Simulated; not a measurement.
## Geometry relaxation, with input and output: MgAl8P8 (part 1 of 3)

- system: MgAl8P8 (slab, 17 atoms in the cell)
- method: DFT LDA, scalar-relativistic, plane waves, PAW, PAW set soft_1, no spin polarisation

The structure derives from an entry of the Crystallography Open Database. The input holds or restrains some coordinates. Forces given for the steps count only the free coordinates. Figures and captions count atoms from 1; the log counts them from 0 in places.

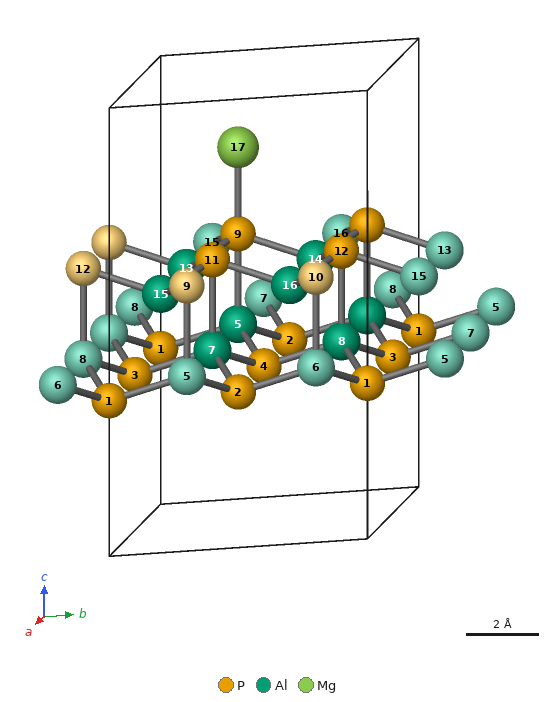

*The input geometry (ball-and-stick view of the cell of the calculation, with the vacuum cut short, seen slightly off an axis; neighbours outside the cell are drawn fainter; atoms are numbered from 1 in the order of the input). An atom can appear more than once, as a periodic image.*

## Input
```yaml
crystal:
  lattice:
    - [7.6846922874, 0.0, 0.0]
    - [-3.8423461437, 6.6551387411, 0.0]
    - [0.0, 0.0, 18.87228085]
  atoms:
    - { symbol: P, position: [0.0, 0.0, 0.2119510637] }
    - { symbol: P, position: [0.0, 0.5, 0.2119510637] }
    - { symbol: P, position: [0.5, 0.0, 0.2119510637] }
    - { symbol: P, position: [0.5, 0.5, 0.2119510637] }
    - { symbol: Al, position: [0.1666666667, 0.3333333333, 0.2535101963] }
    - { symbol: Al, position: [0.1666666667, 0.8333333333, 0.2535101963] }
    - { symbol: Al, position: [0.6666666667, 0.3333333333, 0.2535101963] }
    - { symbol: Al, position: [0.6666666667, 0.8333333333, 0.2535101963] }
    - { symbol: P, position: [0.1666666667, 0.3333333333, 0.390640692] }
    - { symbol: P, position: [0.1666666667, 0.8333333333, 0.390640692] }
    - { symbol: P, position: [0.6666666667, 0.3333333333, 0.390640692] }
    - { symbol: P, position: [0.6666666667, 0.8333333333, 0.390640692] }
    - { symbol: Al, position: [0.3333333333, 0.1666666667, 0.356582927] }
    - { symbol: Al, position: [0.3333333333, 0.6666666667, 0.356582927] }
    - { symbol: Al, position: [0.8333333333, 0.1666666667, 0.356582927] }
    - { symbol: Al, position: [0.8333333333, 0.6666666667, 0.356582927] }
    - { symbol: Mg, position: [0.1666666667, 0.3333333333, 0.5220503514] }
basis:
  ecutwfc: 420
kpoints:
  mp_grid: { grid: [6, 6, 1] }
hamiltonian:
  xc: lda
  pseudopotentials: { kind: paw, paw: { folder: soft_1 } }
scf:
  occupations: { method: gaussian, width: 0.05 }
output:
  forces: true
  eigenvalues: true
relax:
  adjacent_minimum: "off"
  f_tol: 0.025
  max_steps: 16
  constraints:
    - { sites: [0, 1, 2, 3, 4, 5, 6, 7, 8, 9, 10, 11, 12, 13, 14, 15] }
    - { sites: [16], fix: xy }
efield:
  axis: 3
  dipole_correction: true
  ramp_width: 0.04
```

Hardware: 1 thread of AMD EPYC (Zen 5), 32 GiB of memory available, shared host.

Launched with:
```bash
dft run input.yaml --threads 1 --pin off --max-ram 3072MiB --backend cpu --events-out ev --progress --plain --runs-dir out
```

## The program's output
```
Warning: [file] the record states the generating functional pbe (its physics header spells it `PBE`), which answers neither for hamiltonian.xc's functional nor for the lda family's — results may be inconsistent (PPs are generated against a specific XC)
Warning: [file] the record states the generating functional pbe (its physics header spells it `PBE`), which answers neither for hamiltonian.xc's functional nor for the lda family's — results may be inconsistent (PPs are generated against a specific XC)
Warning: [file] the record states the generating functional pbe (its physics header spells it `PBE`), which answers neither for hamiltonian.xc's functional nor for the lda family's — results may be inconsistent (PPs are generated against a specific XC)
Engine: dft, x86_64-unknown-linux-gnu
Pseudopotentials: kind: paw
Pseudopotential: P, paw, valence charge 5, recommended cutoff 420 eV (normal), [file]
Pseudopotential: Al, paw, valence charge 3, recommended cutoff 420 eV (normal), [file]
Pseudopotential: Mg, paw, valence charge 10, recommended cutoff 420 eV (normal), [file]
Functional definition: SPW92
  exchange = slater_x
  correlation = pw_c
Crystal: 17 atoms, lattice volume = 965.179 Å³
Basis set: ecut = 420 eV, 18837 PW (Γ)
Bands: 54, of which v1, the nominal top of the filled ones, is band 37 counted from 1 (36 counted from 0)
Symmetry: 6 space group operations
Space group: P3m1 (ITA 156), of the structure as read, at distance tolerance 9.9e-5 Å
k-points: 7 of 36 (time reversal used)
Non-local potential: P, projectors of the file, l = 0: 2, l = 1: 2, l = 2: 1
Non-local potential: Al, projectors of the file, l = 0: 2, l = 1: 2, l = 2: 1
Non-local potential: Mg, projectors of the file, l = 0: 3, l = 1: 2, l = 2: 1
PAW form: soft (Blöchl's): semilocal exchange-correlation on the pseudo side does not see the compensation charge
PAW frozen core: P, regenerated for the run's functional, and the local potential with it (the file was generated under x = pbe(κ = 0.804, μ = 0.2195149727645171), c = pbe(β = 0.06672455060314922))
PAW frozen core: Al, regenerated for the run's functional, and the local potential with it (the file was generated under x = pbe(κ = 0.804, μ = 0.2195149727645171), c = pbe(β = 0.06672455060314922))
PAW frozen core: Mg, regenerated for the run's functional, and the local potential with it (the file was generated under x = pbe(κ = 0.804, μ = 0.2195149727645171), c = pbe(β = 0.06672455060314922))
PAW one-centre angular grid: P, 110 points (default); XC on 64 Gauss nodes
PAW one-centre angular grid: Al, 110 points (default); XC on 64 Gauss nodes
PAW one-centre angular grid: Mg, 110 points (default); XC on 64 Gauss nodes
Initial density: superposition of atomic densities (neutral atoms: chi_scale 0, normalization atom)
Initial wavefunctions: pseudopotential atomic-orbital guess
Functional: x = slater, c = lda
SCF iter   1: F=—  HF=-11819.354599 eV  |F-HF|=—  |Δ(HF+E_count)|=         —  Δρ=2.72e-2  dr2=2.99e1  ethr=3.10e-3  p=0.000 e·Å  D=3.11e-8 V/Å  ΔV_dip=-0.00 eV  dr2_dipole=8.56e0  V_vac-E_F(+/−)=6.01/6.01 eV  ⟨swp⟩=9.4  Hψ=2303  notcnv=0  defer=19
efield: sawtooth ramp at fractional position 0.8470 (placed from the atoms, in the widest stretch of the axis that holds none; the zero of the levels goes with the place), width 0.0400; the density the first Hamiltonian is built on has a dipole p = 0.000 e·Å; the dipole correction subtracts the counter field D = 3.11e-8 V/Å, which shifts the + side's vacuum level by -0.00 eV against the − side's; the planar-averaged density in the ramp window peaks in size at 7.1e-7 e/Å³
preconditioner: auto → LDOS  [metal: Δε(μ)=0.046 eV  Ē_g=8.235 eV  σ=0.050 eV  W_gap=0.43  n_scr=94 (ndim 8)  ℏωp=9.7 eV  f_vac=0.532  D(μ)=6.99/eV (n_scr^D=24)  β→1.0]
SCF iter   2: F=—  HF=-11842.658451 eV  |F-HF|=—  |Δ(HF+E_count)|=    2.33e1  Δρ=4.62e-2  dr2=6.33e2  ethr=3.10e-3  p=2.772 e·Å  D=5.20e-1 V/Å  ΔV_dip=-9.81 eV  dr2_dipole=5.92e2  V_vac-E_F(+/−)=-2.68/7.13 eV  ⟨swp⟩=18.7  Hψ=4332  notcnv=0  defer=67  recentre
SCF iter   3: F=—  HF=-11816.135810 eV  |F-HF|=—  |Δ(HF+E_count)|=    2.65e1  Δρ=1.95e-2  dr2=2.02e1  ethr=3.10e-3  p=0.087 e·Å  D=1.63e-2 V/Å  ΔV_dip=-0.31 eV  dr2_dipole=6.98e0  V_vac-E_F(+/−)=5.56/5.86 eV  ⟨swp⟩=14.9  Hψ=3161  notcnv=0  defer=75
SCF iter   4: F=—  HF=-11813.362792 eV  |F-HF|=—  |Δ(HF+E_count)|=    2.77e0  Δρ=9.09e-3  dr2=2.38e0  ethr=3.10e-3  p=-0.298 e·Å  D=-5.58e-2 V/Å  ΔV_dip=1.05 eV  dr2_dipole=4.57e-2  V_vac-E_F(+/−)=7.01/5.98 eV  ⟨swp⟩=6.9  Hψ=889  notcnv=0  defer=80
SCF iter   5: F=—  HF=-11813.067422 eV  |F-HF|=—  |Δ(HF+E_count)|=   2.95e-1  Δρ=5.79e-3  dr2=2.33e0  ethr=3.10e-3  p=0.100 e·Å  D=1.88e-2 V/Å  ΔV_dip=-0.35 eV  dr2_dipole=3.70e-1  V_vac-E_F(+/−)=5.75/6.12 eV  ⟨swp⟩=6.0  Hψ=674  notcnv=0  defer=72
SCF iter   6: F=—  HF=-11812.851341 eV  |F-HF|=—  |Δ(HF+E_count)|=   2.16e-1  Δρ=3.64e-3  dr2=1.33e0  ethr=3.10e-3  p=0.493 e·Å  D=9.25e-2 V/Å  ΔV_dip=-1.75 eV  dr2_dipole=3.80e-1  V_vac-E_F(+/−)=4.09/5.83 eV  ⟨swp⟩=2.4  Hψ=408  notcnv=0  defer=68
SCF iter   7: F=—  HF=-11812.776370 eV  |F-HF|=—  |Δ(HF+E_count)|=   7.50e-2  Δρ=1.52e-3  dr2=1.15e-1  ethr=1.80e-3  p=0.801 e·Å  D=1.50e-1 V/Å  ΔV_dip=-2.83 eV  dr2_dipole=7.73e-2  V_vac-E_F(+/−)=2.86/5.68 eV  ⟨swp⟩=4.3  Hψ=500  notcnv=0  defer=74
SCF iter   8: F=—  HF=-11812.717291 eV  |F-HF|=—  |Δ(HF+E_count)|=   5.91e-2  Δρ=6.61e-4  dr2=5.61e-2  ethr=1.56e-4  p=0.606 e·Å  D=1.14e-1 V/Å  ΔV_dip=-2.14 eV  dr2_dipole=6.52e-2  V_vac-E_F(+/−)=3.56/5.69 eV  ⟨swp⟩=4.4  Hψ=592  notcnv=0  defer=71
SCF iter   9: F=—  HF=-11812.701262 eV  |F-HF|=—  |Δ(HF+E_count)|=   1.60e-2  Δρ=3.80e-4  dr2=1.18e-2  ethr=7.58e-5  p=0.429 e·Å  D=8.04e-2 V/Å  ΔV_dip=-1.52 eV  dr2_dipole=6.24e-4  V_vac-E_F(+/−)=4.07/5.58 eV  ⟨swp⟩=4.3  Hψ=512  notcnv=0  defer=73
SCF iter  10: F=—  HF=-11812.701749 eV  |F-HF|=—  |Δ(HF+E_count)|=   4.88e-4  Δρ=1.56e-4  dr2=1.43e-3  ethr=1.59e-5  p=0.390 e·Å  D=7.31e-2 V/Å  ΔV_dip=-1.38 eV  dr2_dipole=3.12e-4  V_vac-E_F(+/−)=4.21/5.59 eV  ⟨swp⟩=2.0  Hψ=529  notcnv=0  defer=72
SCF iter  11: F=—  HF=-11812.701994 eV  |F-HF|=—  |Δ(HF+E_count)|=   2.45e-4  Δρ=7.27e-5  dr2=1.36e-4  ethr=1.93e-6  p=0.385 e·Å  D=7.21e-2 V/Å  ΔV_dip=-1.36 eV  dr2_dipole=1.09e-5  V_vac-E_F(+/−)=4.24/5.60 eV  ⟨swp⟩=2.4  Hψ=390  notcnv=0  defer=72
SCF iter  12: F=—  HF=-11812.702027 eV  |F-HF|=—  |Δ(HF+E_count)|=   3.30e-5  Δρ=4.52e-5  dr2=6.72e-5  ethr=1.84e-7  p=0.383 e·Å  D=7.19e-2 V/Å  ΔV_dip=-1.36 eV  dr2_dipole=1.20e-5  V_vac-E_F(+/−)=4.24/5.60 eV  ⟨swp⟩=2.7  Hψ=476  notcnv=0  defer=72
SCF iter  13: F=-11812.702024 eV  HF=-11812.702027 eV  |F-HF|=3.77e-6  |Δ(HF+E_count)|=   3.86e-7  Δρ=2.52e-5  dr2=1.25e-5  ethr=2.11e-8  p=0.383 e·Å  D=7.19e-2 V/Å  ΔV_dip=-1.36 eV  dr2_dipole=1.30e-6  V_vac-E_F(+/−)=4.24/5.60 eV  ⟨swp⟩=24.6  Hψ=3804  notcnv=0
SCF 1 converged in 13 iterations: F = -11812.702024 eV  dr2 = 1.25e-5
  greatest PAW one-centre occupation: 1.000 electrons in one spin orbital (limit 2), on the Mg atom at site 16 (counted from 0), in its partial waves of l = 0
relax step   1: F+E_penalty+E_count = -11812.70202370 eV  Δ(F+E_penalty+E_count) = +0.000e0 eV  max|allowed force component| = 8.149e-1 eV/Å  Δτ_max = 0.0000 Å  (13 SCF iters, dr2 threshold 1.56e-5 eV, accepted)
Initial density: handed on by an earlier stage of this run
Initial wavefunctions: those handed on with the density
iter 1 solved again at ethr=3.54e-5 eV; its pass at ethr=3.10e-3 eV (dr2=2.62e-2 eV) is discarded
SCF iter   1: F=—  HF=-11812.775582 eV  |F-HF|=—  |Δ(HF+E_count)|=         —  Δρ=8.16e-4  dr2=3.06e-2  ethr=3.54e-5  p=0.383 e·Å  D=7.19e-2 V/Å  ΔV_dip=-1.36 eV  dr2_dipole=8.30e-3  V_vac-E_F(+/−)=4.30/5.65 eV  ⟨swp⟩=2.0  Hψ=1454  notcnv=0  defer=80
efield: sawtooth ramp at fractional position 0.8470 (handed on by an earlier solve), width 0.0400; the density the first Hamiltonian is built on has a dipole p = 0.383 e·Å; the dipole correction subtracts the counter field D = 7.19e-2 V/Å, which shifts the + side's vacuum level by -1.36 eV against the − side's; the planar-averaged density in the ramp window peaks in size at 2.7e-6 e/Å³
preconditioner: auto → LDOS  [metal: Δε(μ)=0.002 eV  Ē_g=7.606 eV  σ=0.050 eV  W_gap=0.02  n_scr=94 (ndim 8)  ℏωp=9.7 eV  f_vac=0.542  D(μ)=14.27/eV (n_scr^D=68)  β→1.0]
SCF iter   2: F=—  HF=-11812.773209 eV  |F-HF|=—  |Δ(HF+E_count)|=   2.37e-3  Δρ=3.52e-4  dr2=5.88e-3  ethr=3.54e-5  p=0.381 e·Å  D=7.15e-2 V/Å  ΔV_dip=-1.35 eV  dr2_dipole=1.70e-3  V_vac-E_F(+/−)=4.30/5.65 eV  ⟨swp⟩=2.0  Hψ=490  notcnv=0  defer=80
SCF iter   3: F=—  HF=-11812.772823 eV  |F-HF|=—  |Δ(HF+E_count)|=   3.86e-4  Δρ=2.53e-4  dr2=3.10e-3  ethr=7.94e-6  p=0.380 e·Å  D=7.13e-2 V/Å  ΔV_dip=-1.35 eV  dr2_dipole=9.34e-4  V_vac-E_F(+/−)=4.30/5.64 eV  ⟨swp⟩=2.0  Hψ=530  notcnv=0  defer=80
SCF iter   4: F=—  HF=-11812.772575 eV  |F-HF|=—  |Δ(HF+E_count)|=   2.48e-4  Δρ=1.22e-4  dr2=7.90e-4  ethr=4.19e-6  p=0.380 e·Å  D=7.12e-2 V/Å  ΔV_dip=-1.34 eV  dr2_dipole=2.00e-4  V_vac-E_F(+/−)=4.30/5.64 eV  ⟨swp⟩=2.4  Hψ=521  notcnv=0  defer=80
SCF iter   5: F=—  HF=-11812.772514 eV  |F-HF|=—  |Δ(HF+E_count)|=   6.13e-5  Δρ=8.12e-5  dr2=4.19e-4  ethr=1.07e-6  p=0.380 e·Å  D=7.12e-2 V/Å  ΔV_dip=-1.34 eV  dr2_dipole=1.49e-4  V_vac-E_F(+/−)=4.29/5.64 eV  ⟨swp⟩=2.3  Hψ=444  notcnv=0  defer=80
SCF iter   6: F=—  HF=-11812.772469 eV  |F-HF|=—  |Δ(HF+E_count)|=   4.47e-5  Δρ=4.95e-5  dr2=7.92e-5  ethr=5.66e-7  p=0.379 e·Å  D=7.11e-2 V/Å  ΔV_dip=-1.34 eV  dr2_dipole=5.97e-6  V_vac-E_F(+/−)=4.29/5.63 eV  ⟨swp⟩=2.4  Hψ=388  notcnv=0  defer=80
SCF iter   7: F=-11812.772451 eV  HF=-11812.772464 eV  |F-HF|=1.32e-5  |Δ(HF+E_count)|=   5.05e-6  Δρ=2.90e-5  dr2=2.08e-5  ethr=5.61e-8  p=0.379 e·Å  D=7.11e-2 V/Å  ΔV_dip=-1.34 eV  dr2_dipole=1.46e-6  V_vac-E_F(+/−)=4.29/5.63 eV  ⟨swp⟩=16.4  Hψ=2327  notcnv=0
SCF 2 converged in 7 iterations: F = -11812.772451 eV  dr2 = 2.08e-5
relax step   2: F+E_penalty+E_count = -11812.77245057 eV  Δ(F+E_penalty+E_count) = -7.043e-2 eV  max|allowed force component| = 4.119e-1 eV/Å  Δτ_max = 0.1184 Å  (7 SCF iters, dr2 threshold 4.15e-5 eV, accepted)
SCF iter   1: F=—  HF=-11812.810603 eV  |F-HF|=—  |Δ(HF+E_count)|=         —  Δρ=8.32e-4  dr2=5.41e-2  ethr=4.32e-4  p=0.379 e·Å  D=7.11e-2 V/Å  ΔV_dip=-1.34 eV  dr2_dipole=1.73e-2  V_vac-E_F(+/−)=4.34/5.68 eV  ⟨swp⟩=5.0  Hψ=987  notcnv=0  defer=76
efield: sawtooth ramp at fractional position 0.8470 (handed on by an earlier solve), width 0.0400; the density the first Hamiltonian is built on has a dipole p = 0.379 e·Å; the dipole correction subtracts the counter field D = 7.11e-2 V/Å, which shifts the + side's vacuum level by -1.34 eV against the − side's; the planar-averaged density in the ramp window peaks in size at 5.5e-6 e/Å³
preconditioner: auto → LDOS  [metal: Δε(μ)=0.037 eV  Ē_g=7.605 eV  σ=0.050 eV  W_gap=0.39  n_scr=94 (ndim 8)  ℏωp=9.7 eV  f_vac=0.540  D(μ)=10.97/eV (n_scr^D=50)  β→1.0]
SCF iter   2: F=—  HF=-11812.807359 eV  |F-HF|=—  |Δ(HF+E_count)|=   3.24e-3  Δρ=3.32e-4  dr2=5.25e-3  ethr=7.32e-5  p=0.375 e·Å  D=7.03e-2 V/Å  ΔV_dip=-1.33 eV  dr2_dipole=1.62e-3  V_vac-E_F(+/−)=4.35/5.68 eV  ⟨swp⟩=1.1  Hψ=442  notcnv=0  defer=79
SCF iter   3: F=—  HF=-11812.806944 eV  |F-HF|=—  |Δ(HF+E_count)|=   4.15e-4  Δρ=2.53e-4  dr2=4.52e-3  ethr=7.09e-6  p=0.373 e·Å  D=7.00e-2 V/Å  ΔV_dip=-1.32 eV  dr2_dipole=1.64e-3  V_vac-E_F(+/−)=4.35/5.67 eV  ⟨swp⟩=2.0  Hψ=531  notcnv=0  defer=79
SCF iter   4: F=—  HF=-11812.806664 eV  |F-HF|=—  |Δ(HF+E_count)|=   2.80e-4  Δρ=1.28e-4  dr2=6.72e-4  ethr=6.10e-6  p=0.372 e·Å  D=6.97e-2 V/Å  ΔV_dip=-1.31 eV  dr2_dipole=1.03e-4  V_vac-E_F(+/−)=4.35/5.66 eV  ⟨swp⟩=2.9  Hψ=474  notcnv=0  defer=79
SCF iter   5: F=—  HF=-11812.806590 eV  |F-HF|=—  |Δ(HF+E_count)|=   7.37e-5  Δρ=8.67e-5  dr2=4.40e-4  ethr=9.08e-7  p=0.372 e·Å  D=6.98e-2 V/Å  ΔV_dip=-1.32 eV  dr2_dipole=1.60e-4  V_vac-E_F(+/−)=4.34/5.66 eV  ⟨swp⟩=2.3  Hψ=447  notcnv=0  defer=79
SCF iter   6: F=—  HF=-11812.806541 eV  |F-HF|=—  |Δ(HF+E_count)|=   4.91e-5  Δρ=4.72e-5  dr2=7.68e-5  ethr=5.94e-7  p=0.371 e·Å  D=6.96e-2 V/Å  ΔV_dip=-1.31 eV  dr2_dipole=1.63e-6  V_vac-E_F(+/−)=4.34/5.66 eV  ⟨swp⟩=2.1  Hψ=380  notcnv=0  defer=79
SCF iter   7: F=—  HF=-11812.806535 eV  |F-HF|=—  |Δ(HF+E_count)|=   6.23e-6  Δρ=2.40e-5  dr2=1.87e-5  ethr=1.04e-7  p=0.372 e·Å  D=6.97e-2 V/Å  ΔV_dip=-1.31 eV  dr2_dipole=6.28e-7  V_vac-E_F(+/−)=4.34/5.66 eV  ⟨swp⟩=2.1  Hψ=464  notcnv=0  defer=79
SCF iter   8: F=-11812.806527 eV  HF=-11812.806532 eV  |F-HF|=5.44e-6  |Δ(HF+E_count)|=   2.26e-6  Δρ=1.23e-5  dr2=6.43e-6  ethr=1.43e-8  p=0.372 e·Å  D=6.97e-2 V/Å  ΔV_dip=-1.31 eV  dr2_dipole=5.66e-8  V_vac-E_F(+/−)=4.34/5.66 eV  ⟨swp⟩=16.4  Hψ=2300  notcnv=0
SCF 3 converged in 8 iterations: F = -11812.806527 eV  dr2 = 6.43e-6
relax step   3: F+E_penalty+E_count = -11812.80652683 eV  Δ(F+E_penalty+E_count) = -3.408e-2 eV  max|allowed force component| = 1.737e-1 eV/Å  Δτ_max = 0.1209 Å  (8 SCF iters, dr2 threshold 1.06e-5 eV, accepted)
```

The LDA relaxation behind this (17 atoms in its input) needed 55 s on one thread of AMD EPYC 9R45 (Zen 5). The machine was shared, so the time is rough. The program was a development build.
